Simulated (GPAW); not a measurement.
This input was run:

```python
from ase import Atoms
from ase.dft.bandgap import bandgap
from ase.io import write
from ase.units import GPa
from gpaw import GPAW, PW, setup_paths

setup_paths.insert(0, '.')

atoms = Atoms(['Mg', 'O'],
              cell=[[0.0, 2.0970013927, 2.013121337],
                    [2.0970013927, 0.0, 2.013121337],
                    [2.0970013927, 2.0970013927, 0.0]],
              scaled_positions=[[0.0, 0.0, 0.0],
                                [0.5, 0.5, 0.5]],
              pbc=True)

calc = GPAW(mode=PW(800),
            xc='PBEsol',
            kpts={'size': (11, 11, 11), 'gamma': True},
            occupations={'name': 'fermi-dirac', 'width': 0.05},
            nbands=16,
            convergence={'density': 1e-05, 'energy': 1e-05},
            maxiter=150,
            txt='gpaw.txt')
atoms.calc = calc
energy = atoms.get_potential_energy()
forces = atoms.get_forces()
stress = atoms.get_stress()
calc.write('gs.gpw')
write('result.traj', atoms)
print(f'Energy: {energy:.6f} eV')
print('Forces (eV/A):')
print(forces.round(4))
print('Stress (GPa):', (stress / GPa).round(3))
print('Fermi level:', round(calc.get_fermi_level(), 4), 'eV')
print(f'Gap: {bandgap(calc)[0]:.4f} eV, direct: {bandgap(calc, direct=True)[0]:.4f} eV')

path = atoms.cell.bandpath('GXYSGZS1NPY1Z,XP', npoints=60, eps=1e-4)
bs_calc = calc.fixed_density(kpts=path, symmetry='off', nbands=24,
                             convergence={'bands': 'CBM+6.0', 'eigenstates': 1e-6}, txt='bands.txt')
bs = bs_calc.band_structure()
bs.write('bs.json')
print(f'Gap on the path: {bandgap(bs_calc)[0]:.4f} eV')
```

System: MgO, space group I4/mmm, 2 atoms in the primitive cell.

Method: PBEsol, PAW data sets generated in the run's folder for this functional, no spin polarisation, no spin-orbit coupling, 11×11×11 k mesh, 800 eV cutoff, Fermi-Dirac smearing of 0.05 eV (GPAW 26.7.0).

What does the calculation give for the electronic structure?

There is a gap; over the k points computed it is 5.15 eV (direct to within 0.02 eV). Within the window shown, the tallest peak of the filled states lies 1.1 eV under the valence-band top, at about 2.5 states per eV and cell.

The cell is under a strain of −4 % (uniaxial z). LDA, GGA and most meta-GGA functionals understate gaps. The cell is at 11 GPa in this functional. The usual form of MgO is rocksalt.

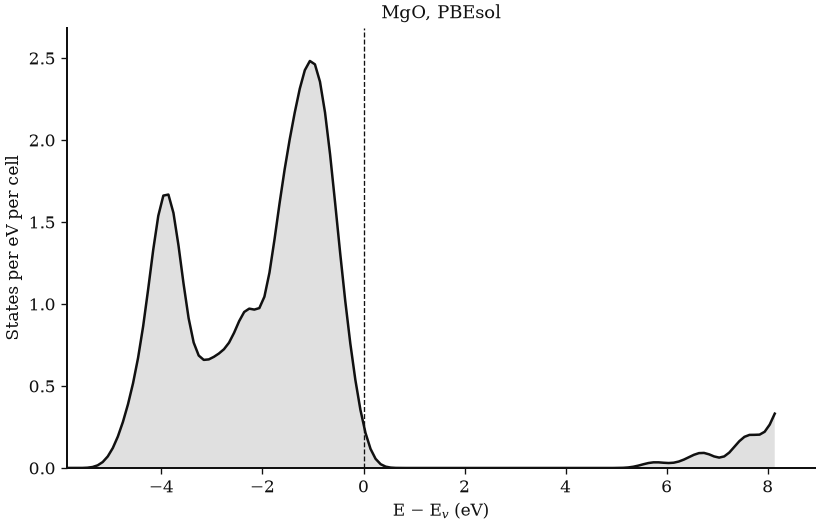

Density of states. Energies are counted from the top of the valence band. The DOS curve is built from the levels of the k mesh with Gaussians 0.55 eV wide, which also blur the band edges; ripples of that width can come from the mesh.

The PBEsol band structure behind this (2 atoms in its input) took 35 s on one thread of Arm Neoverse V2. The host was shared, so the time is rough.
